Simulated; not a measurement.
Consider Ge.

The calculation's input:

```
crystal:
  lattice:
    - [0.0, 2.8661367691, 2.8661367691]
    - [2.8661367691, 0.0, 2.8661367691]
    - [2.8661367691, 2.8661367691, 0.0]
  atoms:
    - { symbol: Ge, position: [0.75, 0.75, 0.75] }
    - { symbol: Ge, position: [0.5, 0.5, 0.5] }
hamiltonian:
  xc: r2scan50
  pseudopotentials: { kind: paw }
kpoints:
  mp_grid: { grid: [4, 4, 4] }
scf:
  occupations: { method: fermi_dirac, width: 0.05 }
output:
  forces: true
  stress: true
  eigenvalues: true
  write_density: true
  write_potential: true
  elf: true
  volumetric_format: npy
```

Run with:

```sh
dft run input.yaml --threads 2 --pin off --max-ram 5632MiB --backend cpu --events-out ev --progress --plain --runs-dir out
```

Below, planes, directions and counts refer to the conventional cell (a = 5.73 Å, b = 5.73 Å, c = 5.73 Å, α = 90.00°, β = 90.00°, γ = 90.00°).

Space group Fd-3m; computed pressure about −5 GPa in this cell.

Computed with Kohn-Sham DFT of a periodic cell, r2SCAN50, built-in PAW.

**What can the converged valence pseudo-density and electron localisation function tell about the bonding?**

Ge–Ge (2.48 Å): ρ is about 0.52 e/Å³ halfway; the ELF peaks at about 0.85 between the atoms; localised, covalent bonding.

**Metal or insulator at this level of theory?**

It is gapped, with a Kohn–Sham gap of 2.7 eV on the k-point mesh (the band edges may lie off the mesh, which would make the gap smaller).

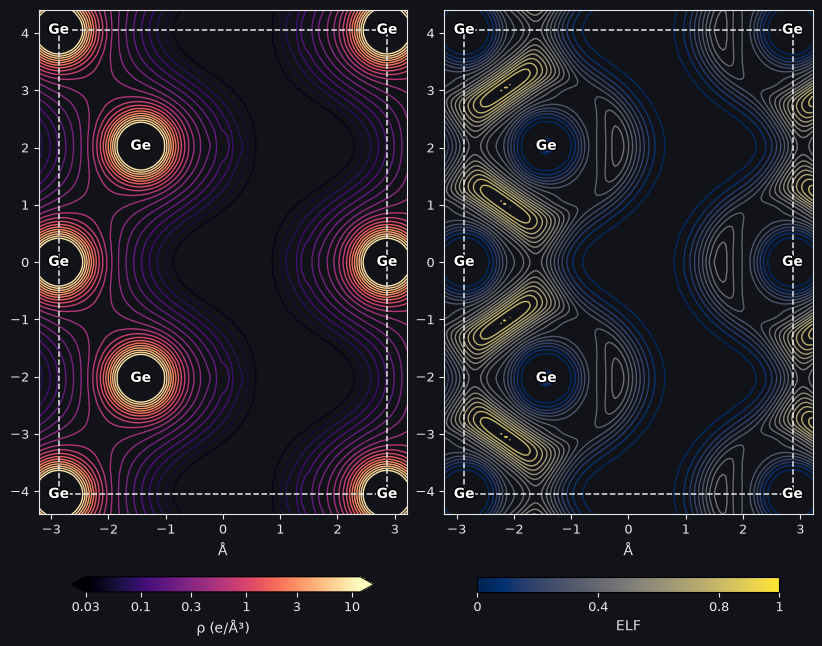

Computed valence pseudo-density and electron localisation function on the (011) plane of the conventional cell, in this order. 

Time and hardware: the r2SCAN50 single point behind this (2 atoms in its input) needed 11 s of wall time on 2 threads of Arm Neoverse V2, with a peak memory of 0.71 GiB. The host was shared with other jobs. The program was a development build.
